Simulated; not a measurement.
System: Ge24MoH12Cl2O2 (slab).

The calculation's input:

```
crystal:
  lattice:
    - [8.0601468097, 0.0, 0.0]
    - [0.0, 8.0601468097, 0.0]
    - [0.0, 0.0, 29.986276495]
  atoms:
    - { symbol: Ge, position: [0.5, 0.25, 0.2962470487] }
    - { symbol: Ge, position: [0.5, 0.75, 0.2962470487] }
    - { symbol: Ge, position: [0.0, 0.25, 0.2962470487] }
    - { symbol: Ge, position: [0.0, 0.75, 0.2962470487] }
    - { symbol: Ge, position: [0.5, 0.5, 0.3437636557] }
    - { symbol: Ge, position: [0.5, 0.0, 0.3437636557] }
    - { symbol: Ge, position: [0.0, 0.5, 0.3437636557] }
    - { symbol: Ge, position: [0.0, 0.0, 0.3437636557] }
    - { symbol: Ge, position: [0.75, 0.5, 0.3912802627] }
    - { symbol: Ge, position: [0.75, 0.0, 0.3912802627] }
    - { symbol: Ge, position: [0.25, 0.5, 0.3912802627] }
    - { symbol: Ge, position: [0.25, 0.0, 0.3912802627] }
    - { symbol: Ge, position: [0.75, 0.75, 0.4362147523] }
    - { symbol: Ge, position: [0.75, 0.25, 0.4362147523] }
    - { symbol: Ge, position: [0.25, 0.75, 0.4410141883] }
    - { symbol: Ge, position: [0.25, 0.25, 0.4410141883] }
    - { symbol: Ge, position: [-0.0103276281, 0.75, 0.4868308167] }
    - { symbol: Ge, position: [-0.0103276281, 0.25, 0.4868308167] }
    - { symbol: Ge, position: [0.5103276281, 0.75, 0.4868308167] }
    - { symbol: Ge, position: [0.5103276281, 0.25, 0.4868308167] }
    - { symbol: Ge, position: [0.9071269775, 0.0, 0.52870468] }
    - { symbol: Ge, position: [0.9071269775, 0.5, 0.52870468] }
    - { symbol: Ge, position: [0.5928730225, 0.0, 0.52870468] }
    - { symbol: Ge, position: [0.5928730225, 0.5, 0.52870468] }
    - { symbol: H, position: [0.3503496145, 0.25, 0.264450556] }
    - { symbol: H, position: [0.3503496145, 0.75, 0.264450556] }
    - { symbol: H, position: [0.8474963075, 0.25, 0.2655086702] }
    - { symbol: H, position: [0.8474963075, 0.75, 0.2655086702] }
    - { symbol: H, position: [0.6525036925, 0.25, 0.2655086702] }
    - { symbol: H, position: [0.6525036925, 0.75, 0.2655086702] }
    - { symbol: H, position: [0.1496503855, 0.25, 0.264450556] }
    - { symbol: H, position: [0.1496503855, 0.75, 0.264450556] }
    - { symbol: H, position: [0.9713773851, 0.0, 0.5775935391] }
    - { symbol: H, position: [0.9713773851, 0.5, 0.5775935391] }
    - { symbol: H, position: [0.5286226149, 0.0, 0.5775935391] }
    - { symbol: H, position: [0.5286226149, 0.5, 0.5775935391] }
    - { symbol: Mo, position: [0.738004209, 0.2536158779, 0.6198462009] }
    - { symbol: O, position: [0.5439605313, 0.3121395978, 0.6355367119] }
    - { symbol: O, position: [0.75, 0.25, 0.563253646] }
    - { symbol: Cl, position: [0.7929216154, -0.0020599225, 0.6470353053] }
    - { symbol: Cl, position: [0.925120195, 0.4363149831, 0.6470353053] }
basis:
  ecutwfc: 420
kpoints:
  mp_grid: { grid: [3, 3, 1] }
hamiltonian:
  xc: pbe
  dispersion: d3bj
scf:
  occupations: { method: gaussian, width: 0.1 }
output:
  forces: true
  eigenvalues: true
  write_density: true
  write_potential: true
  elf: true
  volumetric_format: npy
relax:
  adjacent_minimum: "off"
  f_tol: 0.04
  max_steps: 100
  constraints: [{ sites: [0, 1, 2, 3, 4, 5, 6, 7, 8, 9, 10, 11] }]
efield:
  axis: 3
  dipole_correction: true
  ramp_width: 0.04
```

Command:

```sh
dft run input.yaml --threads 8 --pin off --max-ram 20480MiB --backend cpu --events-out ev --progress --plain --runs-dir out
```

The fields are those of the run's last geometry, not of the input's.

Relaxed with some atoms held in place (force components of up to 0.5 eV/Å remain on those); computed without spin polarisation.

All numbers below come from DFT PBE+D3(BJ), scalar-relativistic, plane waves, PAW.

> What can the converged valence pseudo-density and electron localisation function tell about the bonding?

Ge–H (1.54 Å): the density is about 1.1 e/Å³ at the midpoint; the ELF climbs to about 1 towards the hydrogen.
Mo–O (1.70 Å): ρ at the midpoint is about 1.9 e/Å³; the ELF peaks at about 0.70 in the valence shell of O, 0.5 Å from its nucleus, and drops to about 0.40 between the two atoms.
Ge–Ge (2.46 Å): ρ at the midpoint is about 0.5 e/Å³; the ELF peaks at about 0.75 between the atoms, as expected for localised, covalent bonding.
Ge–Ge (2.51 Å): ρ is about 0.46 e/Å³ halfway; the ELF peaks at about 0.80 between the atoms: a covalent bond.

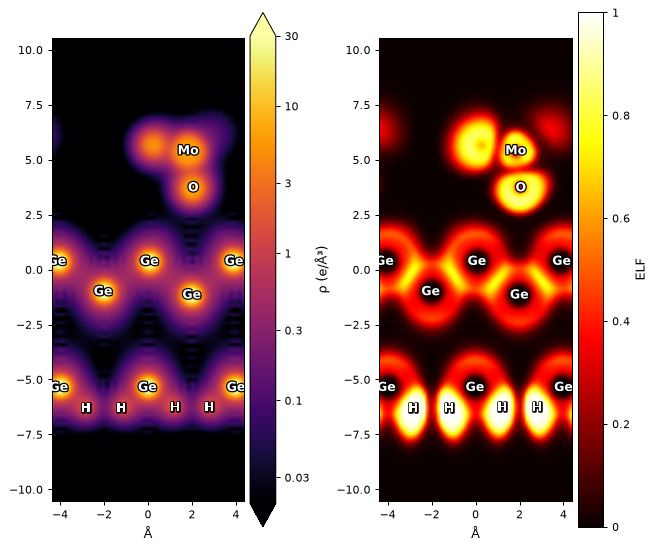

Computed valence pseudo-density and electron localisation function on the (010) plane of the calculation cell, a cut from vacuum to vacuum, in this order. Atoms just off the plane (O, 0.3 Å away) can leave unmarked features too.

The density is the valence pseudo-density of a PAW calculation; it isn't the true density close to the nuclei.

Timing: the PBE+D3(BJ) relaxation behind this (41 atoms in its input) took 4.1 min (wall time) on 8 threads of Intel Xeon 6975P-C (Granite Rapids), with a peak memory of 8.9 GiB. The host was shared with other jobs. The program was a development build.
